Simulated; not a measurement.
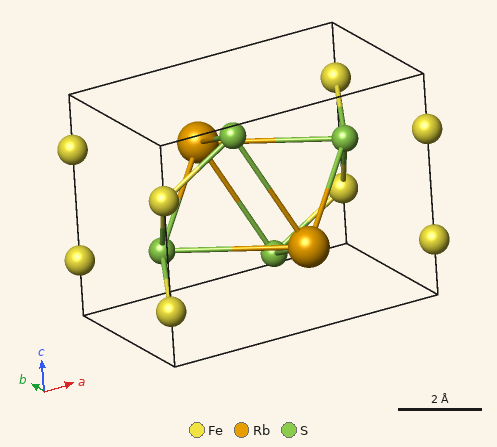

View slightly off an axis, drawn as a ball-and-stick model. One simulation cell is framed, with atoms on its boundary repeated.

```xyz
8
Lattice="3.5725 5.7740 0.0000 3.5725 -5.7740 0.0000 2.0410 0.0000 -5.0014" Properties=species:S:1:pos:R:3 pbc="T T T"
Fe    8.6758    0.0000   -3.7510
Fe    7.6553    0.0000   -1.2503
Rb    5.1033   -1.6860   -3.7510
Rb    4.0828    1.6860   -1.2503
S     3.2486    1.2703   -4.6513
S     6.9580    1.2703   -2.8508
S     5.9375   -1.2703   -0.3501
S     2.2281   -1.2703   -2.1506
```

The numbers come from DFT, PAW plane waves, r2SCAN, using a 500 eV plane-wave basis, Brillouin-zone sampling on a 3×3×4 mesh, Fermi-Dirac smearing of 0.1 eV, collinear spins.

Q: Which magnetic order comes out?

A: In the lowest state found: antiferromagnetic (within this cell). Site moments: 1 Fe +3.2 μB and 1 Fe −3.2 μB. The net spin moment of the whole cell is 0.0 μB.

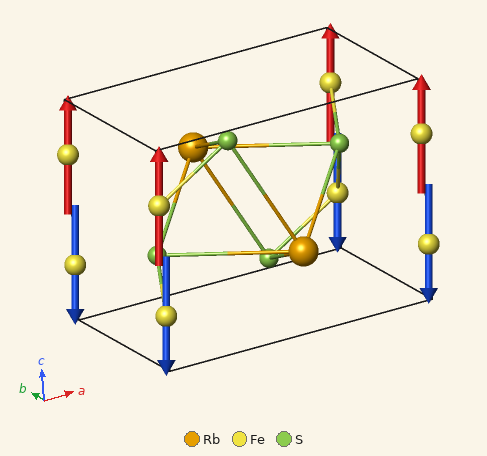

Arrows are the site magnetic moments above 0.25 μB (those induced on non-metal atoms are left out); longer means larger, and red and blue are up and down (without spin-orbit coupling the axis itself is arbitrary).

Where the cell comes from: an entry, possibly a prediction, of the Crystallography Open Database, scaled to 98.2 % of the listed volume. No relaxation was applied. A calculation with the program used it as input.

The run behind this (8 atoms in its input) took 3.4 min of wall time on one thread (processor not recorded). The program was a development build.
